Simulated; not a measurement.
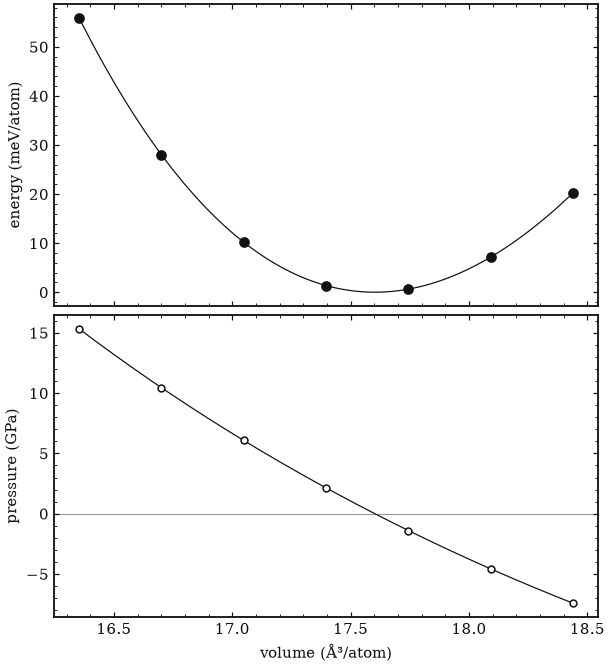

The figure shows the energy and pressure against volume for TaAs, space group I4_1md (No. 109).

Cell as given: a = 6.353 Å, b = 6.353 Å, c = 6.353 Å, α = 148.55°, β = 148.55°, γ = 45.07°; 4 atoms.

Calculation: plane-wave DFT, no spin polarisation; energies at scaled volumes of the given cell, shape and fractions fixed, counted from the fit's minimum, third-order Birch-Murnaghan fit. Level: PBE.

| setting | value |
| --- | --- |
| k mesh | 11×11×11 |
| occupations | Fermi–Dirac |
| smearing width | 0.05 eV |
| potentials | built-in PAW |
| wave cutoff | 420 eV |
| density cutoff | 1680 eV |

### Give the fitted equation-of-state parameters.

A third-order Birch–Murnaghan fit gives V0 = 17.60 Å³/atom, B0 = 177 GPa and B′ = 4.4.

### What does the pressure do across the range?

It falls from 15.33 GPa at volume 16.35 Å³/atom to −7.43 GPa at 18.44 Å³/atom, and changes sign near 17.61 Å³/atom.

Limits of the calculation: the atomic fractions, and in a volume scan the shape, are frozen while scaling, which makes layered, chain and framework solids too stiff.

Time and hardware: a run of the PBE equation of state behind this (4 atoms in its input) took 3.4 min on one thread of Intel Xeon at 2.3 GHz. The host was shared, and the program was a development build.
